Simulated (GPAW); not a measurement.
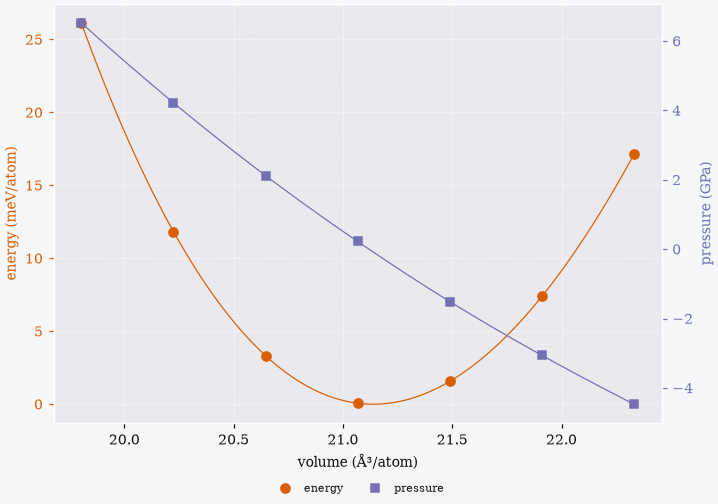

The picture above shows the energy and pressure against volume for LuP, space group Fm-3m (No. 225).

The given structure:
```yaml
crystal:
  lattice:
    - [0.00000, 2.76186, 2.76186]
    - [2.76186, 0.00000, 2.76186]
    - [2.76186, 2.76186, 0.00000]
  atoms:
    - { symbol: Lu, position: [0.00000, 0.00000, 0.00000] }
    - { symbol: P, position: [0.50000, 0.50000, 0.50000] }
```

Calculation (GPAW 26.7.0): PAW DFT in plane waves, on a grid or in atomic orbitals, no spin polarisation; energies at scaled volumes of the given cell, shape and fractions fixed, counted from the fit's minimum, third-order Birch-Murnaghan fit. Level: PBE.

k mesh 8×8×8; occupations Fermi–Dirac; smearing width 0.05 eV; potentials GPAW PAW data sets (gpaw data 1.2.1); wave cutoff 800 eV; program settings basis pw.

**What equilibrium volume and bulk modulus follow from the curve?**

A third-order Birch–Murnaghan fit gives V0 = 21.14 Å³/atom, B0 = 89.2 GPa and B′ = 3.9.

**How does the pressure vary with volume?**

It falls from 6.52 GPa at volume 19.80 Å³/atom to −4.47 GPa at 22.33 Å³/atom, and changes sign near 21.12 Å³/atom.

Limits of the calculation: compensation charges of f shells cut short.

The PBE equation of state behind this (2 atoms in its input) took 6.5 min of wall time on one thread of Intel Xeon Platinum 8259CL (Skylake/Cascade Lake). The host was shared with other jobs.
